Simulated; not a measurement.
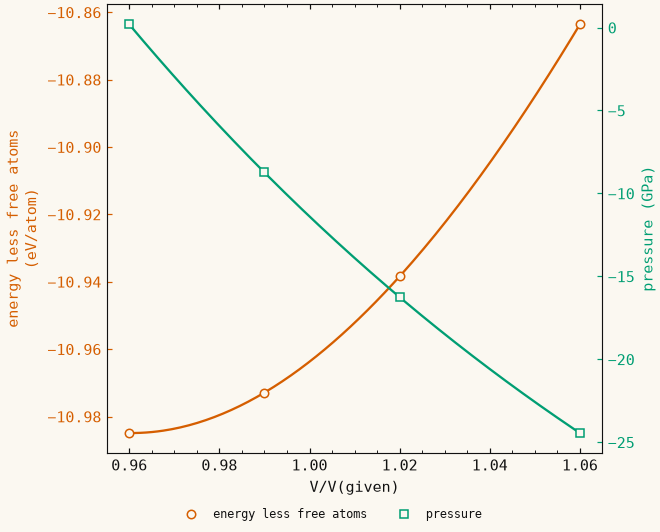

How it was computed, with an electronic-structure code: periodic Kohn-Sham DFT of a crystal at fixed atoms, scaled to the stated factor times the given cell; pressure positive in compression, energy less spherical unpolarised free atoms. Level: LDA.

- method: all-electron LAPW
- relativity: scalar
- k mesh: 9×9×9
- occupations: Fermi–Dirac
- smearing width: 0.05 eV
- basis error target: 1 (meV/atom)
- nucleus: Gaussian

Cell as given: a = 3.880 Å, b = 3.880 Å, c = 3.880 Å, α = 90.00°, β = 90.00°, γ = 90.00°; 4 atoms.

**Figure.** Energy less free atoms and pressure against V/V(given) for NbRu₃, space group Pm-3m (No. 221).

V(given) is 14.60 Å³/atom.

The energy less free atoms rises from −10.9849 eV/atom at V/V(given) 0.96 to −10.8636 eV/atom at 1.06. The pressure falls from 0.2 GPa at V/V(given) 0.96 to −24.4 GPa at 1.06, and changes sign near 0.96.

Input of one of the runs behind the figure:
```
crystal:
  lattice:
    - [3.9056961131, 0.0, 0.0]
    - [0.0, 3.9056961131, 0.0]
    - [0.0, 0.0, 3.9056961131]
  atoms:
    - { symbol: Nb, position: [0.0, 0.0, 0.0] }
    - { symbol: Ru, position: [0.0, 0.5, 0.5] }
    - { symbol: Ru, position: [0.5, 0.0, 0.5] }
    - { symbol: Ru, position: [0.5, 0.5, 0.0] }
kpoints:
  mp_grid: { grid: [9, 9, 9] }
  band_path:
    path:
      - [0.0, 0.0, 0.0]
      - [0.0, 0.5, 0.0]
      - [0.5, 0.5, 0.0]
      - [0.0, 0.0, 0.0]
      - [0.5, 0.5, 0.5]
      - [0.0, 0.5, 0.0]
      - [0.5, 0.5, 0.5]
      - [0.5, 0.5, 0.0]
    npoints: 5
scf:
  occupations: { method: fermi_dirac, width: 0.05 }
hamiltonian:
  xc: lda
  pseudopotentials: { kind: all_electron, lapw: { basis_error: 0.001 } }
output:
  forces: true
  stress: true
  eigenvalues: true
```

Command:
```bash
dft run input.yaml --threads 1 --pin off --max-ram 4096MiB --backend cpu --events-out ev --progress --plain --runs-dir out
```

Cost: 4 timed runs behind this (inputs of 4 atoms) took 82 to 91 s of wall time each, on one thread of Arm Neoverse V1. The hosts were shared with other jobs. The program was a development build.
